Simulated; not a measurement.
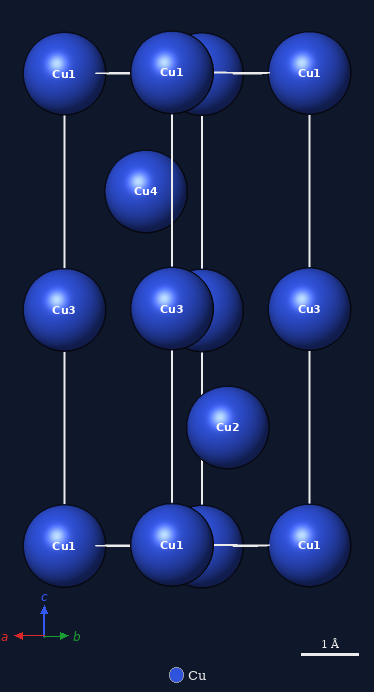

The starting point is solid Cu (set up in P6_3/mmc). A spheres-only model of the cell of the calculation, seen from a free direction.

Theory: DFT PBE, scalar-relativistic, plane waves, PAW. Settings: plane-wave cutoff 420 eV; k-point mesh 18 × 18 × 6; occupations gaussian; smearing width 0.1 eV. Spin polarisation is switched on in some of the runs only.

Change: Every copper atom is replaced by nickel, which gives Ni. Cell and atoms are relaxed again (to zero pressure within 0.1 GPa, forces under 0.01 eV/Å).

**What does the calculation give for the changed structure?**

The volume per atom goes from 11.97 to 10.90 Å³. The volume changes by −8.9 %, with a = b 2.567 → 2.485 Å (−3.2 %), c 8.387 → 8.155 Å (−2.8 %). The space group stays P6_3/mmc (No. 194). The absolute magnetisation per cell goes from 0.00 to 2.89 μB (net moment 0.00 and 2.52 μB).

Drawn alike, the variant:

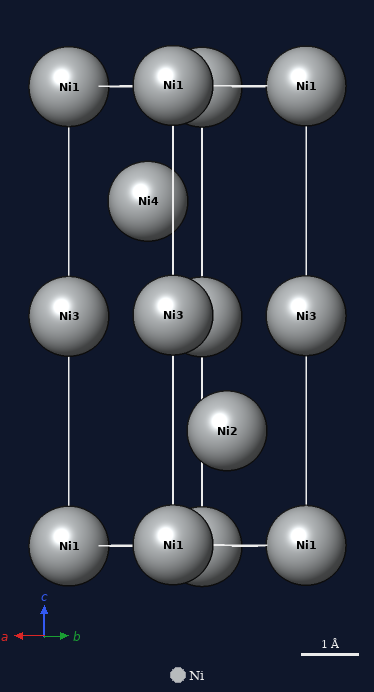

Time and hardware: of two of the runs behind this (PBE cell relaxation; inputs of 4 atoms), the shorter took 2 min of wall time and the longer 3.3 min, on one thread of Arm Neoverse V1 or Intel Xeon Platinum 8488C (Sapphire Rapids). The hosts were shared with other jobs. The program was a development build.
